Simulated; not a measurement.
**Cu₂O: single-point calculation**

Cu₂O (6 atoms in the cell), computed with DFT, PBE, plane waves, PAW, no spin polarisation.

The structure derives from an entry of the Crystallography Open Database. Figures and captions count atoms from 1; the log counts them from 0 in places.

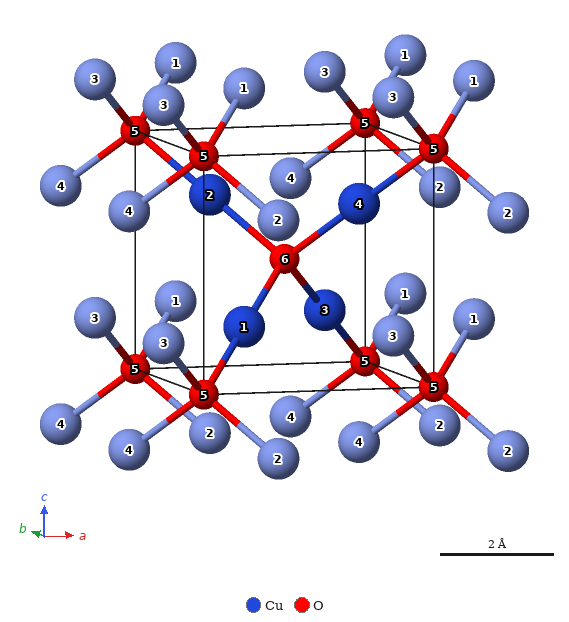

*The structure (ball-and-stick view of the cell of the calculation, seen slightly off an axis; neighbours outside the cell are drawn fainter; atoms are numbered from 1 in the order of the input). An atom can appear more than once, as a periodic image.*

Near neighbours in the periodic cell (some may lie outside the picture): Cu has 2 O at 1.84 Å; O has 4 Cu at 1.84 Å.

### Input
```yaml
crystal:
  lattice:
    - [4.2600004408, 0.0, 0.0]
    - [0.0, 4.2600004408, 0.0]
    - [0.0, 0.0, 4.2600004408]
  atoms:
    - { symbol: Cu, position: [0.25, 0.25, 0.25] }
    - { symbol: Cu, position: [0.25, 0.75, 0.75] }
    - { symbol: Cu, position: [0.75, 0.75, 0.25] }
    - { symbol: Cu, position: [0.75, 0.25, 0.75] }
    - { symbol: O, position: [0.0, 0.0, 0.0] }
    - { symbol: O, position: [0.5, 0.5, 0.5] }
basis:
  ecutwfc: 420
  ecutrho_ratio: 4
kpoints:
  mp_grid: { grid: [6, 6, 6] }
hamiltonian:
  xc: pbe
scf:
  occupations: { method: gaussian, width: 0.05 }
output:
  forces: true
  stress: true
  write_density: true
  write_potential: true
  elf: true
  volumetric_format: npy
accuracy: high
```

Hardware: 4 threads of Arm Neoverse V1, 24 GiB of memory available, shared host.

Launch command:
```bash
dft run input.yaml --threads 4 --pin off --max-ram 8192MiB --backend cpu --events-out ev --progress --plain --runs-dir out
```

### Log
```
Engine: dft, aarch64-unknown-linux-gnu
Pseudopotentials: kind: paw
Pseudopotential: Cu, paw, valence charge 19, recommended cutoff 420 eV (normal), Cu.paw
Pseudopotential: O, paw, valence charge 6, recommended cutoff 420 eV (normal), O.paw
Functional definition: PBE
  parameter kappa = 0.804
  parameter beta = 0.06672455060314922
  exchange = pbe_x(kappa = kappa, mu = beta*pi^2/3)
  correlation = pbe_c(beta = beta)
Crystal: 6 atoms, lattice volume = 77.309 Å³
Basis set: ecut = 420 eV, 1503 PW (Γ), exchange–correlation on 72×72×72 points (8 copies of the dense FFT grid, shifted against one another)
Bands: 53, of which v1, the nominal top of the filled ones, is band 44 counted from 1 (43 counted from 0)
Symmetry: 48 space group operations
Space group: Pn-3m (ITA 224), of the structure as read, at distance tolerance 4.3e-5 Å
k-points: 20 of 216
Non-local potential: Cu, projectors of the file, l = 0: 3, l = 1: 2, l = 2: 3, l = 3: 1
Non-local potential: O, projectors of the file, l = 0: 2, l = 1: 2, l = 2: 1
PAW form: soft (Blöchl's): semilocal exchange-correlation on the pseudo side does not see the compensation charge
PAW one-centre angular grid: Cu, 590 points (default); XC on 64 Gauss nodes
PAW one-centre angular grid: O, 110 points (default); XC on 64 Gauss nodes
Initial density: superposition of atomic densities (neutral atoms: chi_scale 0, normalization atom), corrected by the library's trained network
Initial wavefunctions: pseudopotential atomic-orbital guess
Functional: x = pbe(κ = 0.804, μ = 0.2195149727645171), c = pbe(β = 0.06672455060314922)
SCF iter   1: F=—  HF=-27632.969157 eV  |F-HF|=—  |Δ(HF+E_count)|=         —  Δρ=1.54e-3  dr2=9.90e-4  ethr=1.77e-3  ⟨swp⟩=6.2  Hψ=3851  notcnv=0  defer=3
preconditioner: auto → Resta (q_TF=auto, 2.788 Å⁻¹)  ε∞=10.9  [insulator: Δε(μ)=0.536 eV  Ē_g=10.021 eV  σ=0.050 eV  W_gap=1.00  n_scr=26 (ndim 8)  ℏωp=31.6 eV  f_vac=0.020  D(μ)=0.00/eV (n_scr^D=0)  ε∞_Penn≈10.9]
SCF iter   2: F=—  HF=-27632.969653 eV  |F-HF|=—  |Δ(HF+E_count)|=   4.97e-4  Δρ=6.42e-4  dr2=2.03e-4  ethr=1.13e-6  ⟨swp⟩=3.0  Hψ=2058  notcnv=0  defer=11
SCF iter   3: F=—  HF=-27632.969861 eV  |F-HF|=—  |Δ(HF+E_count)|=   2.08e-4  Δρ=7.97e-4  dr2=2.91e-4  ethr=2.31e-7  ⟨swp⟩=2.0  Hψ=1828  notcnv=0  defer=11
SCF iter   4: F=—  HF=-27632.969851 eV  |F-HF|=—  |Δ(HF+E_count)|=   1.03e-5  Δρ=1.58e-4  dr2=1.50e-5  ethr=2.31e-7  ⟨swp⟩=2.0  Hψ=1401  notcnv=0  defer=11
SCF iter   5: F=—  HF=-27632.969865 eV  |F-HF|=—  |Δ(HF+E_count)|=   1.43e-5  Δρ=8.83e-5  dr2=5.00e-6  ethr=1.70e-8  ⟨swp⟩=2.0  Hψ=1558  notcnv=0  defer=11
SCF iter   6: F=—  HF=-27632.969865 eV  |F-HF|=—  |Δ(HF+E_count)|=   2.21e-7  Δρ=4.89e-5  dr2=1.16e-6  ethr=5.68e-9  ⟨swp⟩=2.0  Hψ=1497  notcnv=0  defer=11
SCF iter   7: F=—  HF=-27632.969865 eV  |F-HF|=—  |Δ(HF+E_count)|=   2.69e-7  Δρ=1.71e-5  dr2=1.06e-7  ethr=1.32e-9  ⟨swp⟩=2.0  Hψ=1558  notcnv=0  defer=11
iter 8 met the thresholds in force, and the SCF goes on for the forces or the stress (scf.convergence.dr2_threshold)
SCF iter   8: F=-27632.969865 eV  HF=-27632.969865 eV  |F-HF|=6.89e-9  |Δ(HF+E_count)|=   5.82e-8  Δρ=8.15e-6  dr2=2.58e-8  ethr=1.14e-10  ⟨swp⟩=10.3  Hψ=6107  notcnv=0
SCF iter   9: F=—  HF=-27632.969865 eV  |F-HF|=—  |Δ(HF+E_count)|=   3.74e-9  Δρ=1.81e-6  dr2=1.56e-9  ethr=2.93e-11  ⟨swp⟩=2.2  Hψ=1489  notcnv=0
SCF iter  10: F=-27632.969865 eV  HF=-27632.969865 eV  |F-HF|=3.64e-12  |Δ(HF+E_count)|=  1.42e-10  Δρ=2.74e-7  dr2=5.63e-11  ethr=1.00e-12  ⟨swp⟩=4.3  Hψ=5130  notcnv=0
SCF 1 converged in 10 iterations: F = -27632.969865 eV  dr2 = 5.63e-11
  greatest PAW one-centre occupation: 1.000 electrons in one spin orbital (limit 2), on the Cu atom at site 3 (counted from 0), in its partial waves of l = 0
```

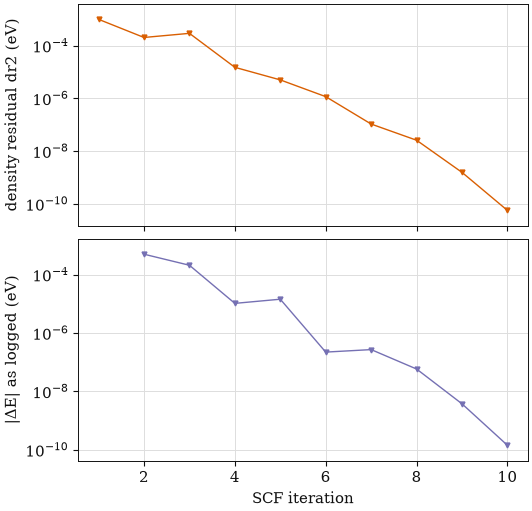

*Convergence of the self-consistent field: density residual dr2 and size of the energy change against the SCF iteration.*

The residual falls almost steadily, with no more than small rises.

```
SCF converged after 10 iterations
Free energy (F): -27632.969865 eV
Harris-Foulkes:  -27632.969865 eV  (|F-HF|=3.64e-12)
Internal energy: -27632.969865 eV  (E = F + TS)
E sigma→0 (E₀):  -27632.969865 eV
Fermi energy:    11.268386 eV
--- Per-component energies (eV) ---
  E_band       = -1830.441391
  E_kinetic    = 1544.913311
  E_local      = -19739.533727  (includes V_loc(G=0)·N_el)
  E_nonlocal   = 1675.963086
  E_hartree    = 8615.996321
  E_xc         = -498.753189
  E_vxc        = -641.148213  (∫ρ·V_xc dr)
  E_paw        = -6981.303851  (= ΣΔE_a)
  E_vpaw       = -1902.633570  (= ΣTr[D̂ρ^β])
  E_aug_tail   = 0.006066  (compensation charges beyond the density's cutoff)
  E_ewald      = -12250.257882
  E_smearing   = -0.000000  (= −TS)
  E_closure    = -0.000000  (closes the sum)
  Σ components = -27632.969865   (vs F -27632.969865, Δ=0.00e0)
--- Forces (eV/Å), atoms counted from 1 ---
  atom   1  Cu     0.00000000    -0.00000000     0.00000000
  atom   2  Cu     0.00000000    -0.00000000    -0.00000000
  atom   3  Cu     0.00000000    -0.00000000    -0.00000000
  atom   4  Cu     0.00000000    -0.00000000     0.00000000
  atom   5  O      0.00000000    -0.00000000     0.00000000
  atom   6  O      0.00000000    -0.00000000     0.00000000
  max |Σ_I F_I| component: 6.94e-18 eV/Å
--- Stress (GPa, compression-positive) ---
        3.217991       0.000000       0.000000
        0.000000       3.217991       0.000000
        0.000000       0.000000       3.217991
  P = ⅓ Tr σ = 3.2180 GPa (32.180 kbar)
--- Band table (eV; the first three rows and the last of 20) ---
  k-point 0: bands = ["-101.0675", "-101.0661", "-101.0661", "-101.0661", "-58.6266", "-58.6123", "-58.6123", "-58.6123", "-58.3877", "-58.3877", "-58.3801", "-58.3801", "-58.3801", "-58.3767", "-58.3767", "-58.3767", "-9.2098", "-8.4591", "3.7047", "3.7047", "3.7047", "6.0991", "6.1480", "6.1480", "6.1480", "7.9757", "7.9757", "8.1042", "8.1042", "8.1042", "8.9876", "8.9876", "9.1012", "9.1012", "9.1012", "9.2415", "9.2415", "9.2415", "9.4441", "9.4441", "9.4441", "10.9989", "10.9989", "10.9989", "11.5328", "12.2115", "12.2115", "18.9105", "18.9105", "18.9105", "20.2743", "20.2743", "20.2743"]
  k-point 1: bands = ["-101.0674", "-101.0662", "-101.0661", "-101.0661", "-58.6256", "-58.6133", "-58.6123", "-58.6123", "-58.3872", "-58.3870", "-58.3806", "-58.3799", "-58.3799", "-58.3774", "-58.3769", "-58.3769", "-9.1588", "-8.5083", "3.7742", "3.8075", "3.8075", "5.5495", "5.8888", "5.8888", "6.5612", "8.0247", "8.1052", "8.1348", "8.2964", "8.2964", "8.9749", "9.0072", "9.0419", "9.1378", "9.1378", "9.1482", "9.2985", "9.2985", "9.3085", "9.4197", "9.4197", "10.1339", "10.9305", "10.9305", "11.7727", "12.6495", "13.1287", "18.4414", "18.7797", "18.7797", "18.9574", "19.6980", "19.6980"]
  k-point 2: bands = ["-101.0672", "-101.0665", "-101.0661", "-101.0661", "-58.6230", "-58.6159", "-58.6123", "-58.6123", "-58.3858", "-58.3850", "-58.3820", "-58.3795", "-58.3795", "-58.3795", "-58.3773", "-58.3773", "-9.0201", "-8.6440", "3.9915", "4.0834", "4.0834", "4.9161", "5.3764", "5.3764", "7.0164", "8.0082", "8.1749", "8.4099", "8.6178", "8.6178", "8.7881", "8.8610", "8.9453", "9.0610", "9.0887", "9.0887", "9.2151", "9.2603", "9.3451", "9.3451", "9.5930", "9.5930", "10.7475", "10.7475", "12.4247", "13.7306", "13.7342", "16.9927", "18.5183", "18.5183", "18.6360", "18.9419", "18.9419"]
  k-point 19: bands = ["-101.0666", "-101.0664", "-101.0664", "-101.0664", "-58.6271", "-58.6122", "-58.6122", "-58.6122", "-58.3870", "-58.3870", "-58.3870", "-58.3771", "-58.3771", "-58.3769", "-58.3769", "-58.3769", "-9.0299", "-8.5370", "3.8012", "3.8012", "3.8012", "5.2657", "5.2657", "5.2657", "7.7611", "7.7611", "7.7611", "8.4758", "8.4758", "8.7108", "8.7108", "8.7108", "9.0563", "9.0563", "9.0563", "9.2537", "9.2537", "9.2537", "9.3904", "9.3904", "10.0134", "10.4302", "10.4302", "10.4302", "13.4227", "13.4227", "13.4227", "15.8721", "15.8721", "15.8721", "18.0572", "18.6625", "24.8680"]
```

### File rho_z.tsv
```
# z_ang	rho[e/angstrom^3]
# format = dft-planar-average/11
# lattice	4.260000441	0.000000000	0.000000000
# lattice	0.000000000	4.260000441	0.000000000
# lattice	0.000000000	0.000000000	4.260000441
# sites	6
# site	29	1.065000110	1.065000110	1.065000110
# site	29	1.065000110	3.195000331	3.195000331
# site	29	3.195000331	3.195000331	1.065000110
# site	29	3.195000331	1.065000110	3.195000331
# site	8	0.000000000	0.000000000	0.000000000
# site	8	2.130000220	2.130000220	2.130000220
0.000000	4.943033e-1
0.118333	4.839750e-1
0.236667	4.635283e-1
0.355000	4.642110e-1
0.473333	5.380821e-1
0.591667	7.628190e-1
0.710000	1.225254e0
0.828333	1.929157e0
0.946667	2.648298e0
1.065000	2.964305e0
1.183333	2.648298e0
1.301667	1.929157e0
1.420000	1.225254e0
1.538333	7.628190e-1
1.656667	5.380821e-1
1.775000	4.642110e-1
1.893334	4.635283e-1
2.011667	4.839750e-1
2.130000	4.943033e-1
2.248334	4.839750e-1
2.366667	4.635283e-1
2.485000	4.642110e-1
2.603334	5.380821e-1
2.721667	7.628190e-1
2.840000	1.225254e0
2.958334	1.929157e0
3.076667	2.648298e0
3.195000	2.964305e0
3.313334	2.648298e0
3.431667	1.929157e0
3.550000	1.225254e0
3.668334	7.628190e-1
3.786667	5.380821e-1
3.905000	4.642110e-1
4.023334	4.635283e-1
4.141667	4.839750e-1
```

### File v_z.tsv
```
# z_ang	v_es[eV]	v_tot[eV]
# format = dft-planar-average/11
# xc	pbe
# density_cutoff_ev	1680
# datasets	Cu=:simpson_from_first_knot:soft	O=:simpson_from_first_knot:soft
# lattice	4.260000441	0.000000000	0.000000000
# lattice	0.000000000	4.260000441	0.000000000
# lattice	0.000000000	0.000000000	4.260000441
# sites	6
# site	29	1.065000110	1.065000110	1.065000110
# site	29	1.065000110	3.195000331	3.195000331
# site	29	3.195000331	3.195000331	1.065000110
# site	29	3.195000331	1.065000110	3.195000331
# site	8	0.000000000	0.000000000	0.000000000
# site	8	2.130000220	2.130000220	2.130000220
0.000000	8.797980e0	-1.154822e0
0.118333	8.739063e0	-1.261954e0
0.236667	8.389509e0	-1.739957e0
0.355000	7.561064e0	-2.741252e0
0.473333	6.331202e0	-4.159147e0
0.591667	4.990454e0	-5.698018e0
0.710000	3.670854e0	-7.235237e0
0.828333	2.470735e0	-8.658596e0
0.946667	1.709254e0	-9.593963e0
1.065000	1.464029e0	-9.904747e0
1.183333	1.709254e0	-9.593963e0
1.301667	2.470735e0	-8.658596e0
1.420000	3.670854e0	-7.235237e0
1.538333	4.990454e0	-5.698018e0
1.656667	6.331202e0	-4.159147e0
1.775000	7.561064e0	-2.741252e0
1.893334	8.389509e0	-1.739957e0
2.011667	8.739063e0	-1.261954e0
2.130000	8.797980e0	-1.154822e0
2.248334	8.739063e0	-1.261954e0
2.366667	8.389509e0	-1.739957e0
2.485000	7.561064e0	-2.741252e0
2.603334	6.331202e0	-4.159147e0
2.721667	4.990454e0	-5.698018e0
2.840000	3.670854e0	-7.235237e0
2.958334	2.470735e0	-8.658596e0
3.076667	1.709254e0	-9.593963e0
3.195000	1.464029e0	-9.904747e0
3.313334	1.709254e0	-9.593963e0
3.431667	2.470735e0	-8.658596e0
3.550000	3.670854e0	-7.235237e0
3.668334	4.990454e0	-5.698018e0
3.786667	6.331202e0	-4.159147e0
3.905000	7.561064e0	-2.741252e0
4.023334	8.389509e0	-1.739957e0
4.141667	8.739063e0	-1.261954e0
```

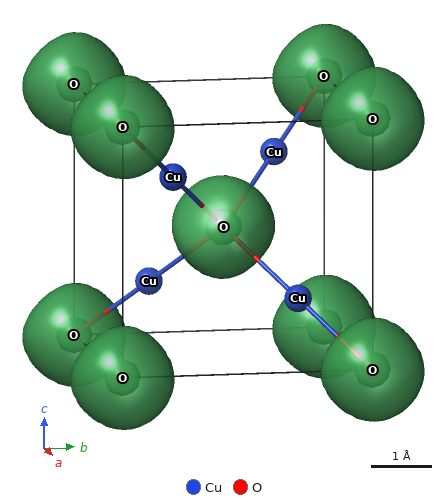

*Isosurface of the ELF at 0.6 (green), seen slightly off an axis. Only the valence region is drawn (cores and ρ < 0.01 e/Å³ removed). Sticks mark near contacts. The outline is the cell set on symmetry axes.*

Profiles from the grid: Cu–O (1.84 Å): the ELF is about 0.25 at the midpoint. In a PAW calculation such maps are meaningful between the atoms, not at the nuclei.

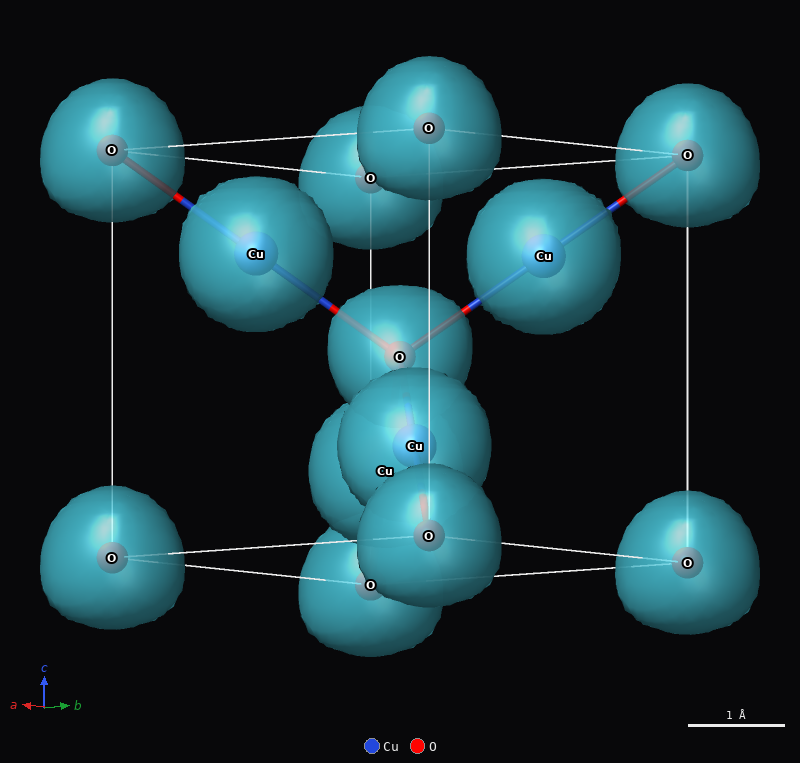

*Isosurface of the valence pseudo-density at 1 e/Å³ (cyan), seen at an oblique angle. Sticks mark near contacts. The outline is the cell set on symmetry axes.*

At this value the density breaks into separate islands; it holds about 85 % of the electrons treated as valence (semicore included). It is pinched off along the Cu–O (1.84 Å) contacts. On the grid the lowest density along these lines, outside the cores, is 0.82 e/Å³ (Cu–O, 1.84 Å).

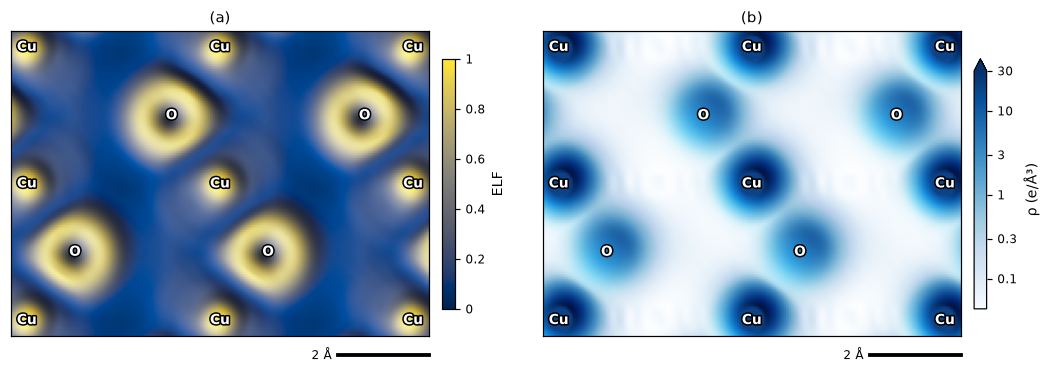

*(a) electron localisation function; (b) valence charge density (pseudo) on the (101) plane of the conventional cell.*

The section cuts through Cu and O sites. Cu–O (1.84 Å): ρ is about 0.82 e/Å³ halfway; the ELF is about 0.25 at the midpoint. Away from the nuclei the density in this plane falls to 0.04 e/Å³ at its lowest. The strong features right at Cu lie inside the PAW spheres (semicore, d or f shells) and say nothing about bonding.

### Summary

| quantity | value |
| --- | --- |
| outcome | converged |
| space group (tolerance 0.01 Å) | Pn-3m (224) |
| electrons treated | 88 |
| free energy | −27632.9699 eV |
| Fermi energy | 11.268 eV |
| gap on the k-point mesh | 0.53 eV |
| pressure | 3.22 GPa |
| largest force (length of the vector) | under 0.001 eV/Å |
| wall time | 2.4 s (CPU time 8.7 s) |
| peak memory | 0.44 GiB |

Settings chosen away from the usual ones: accuracy = "high".
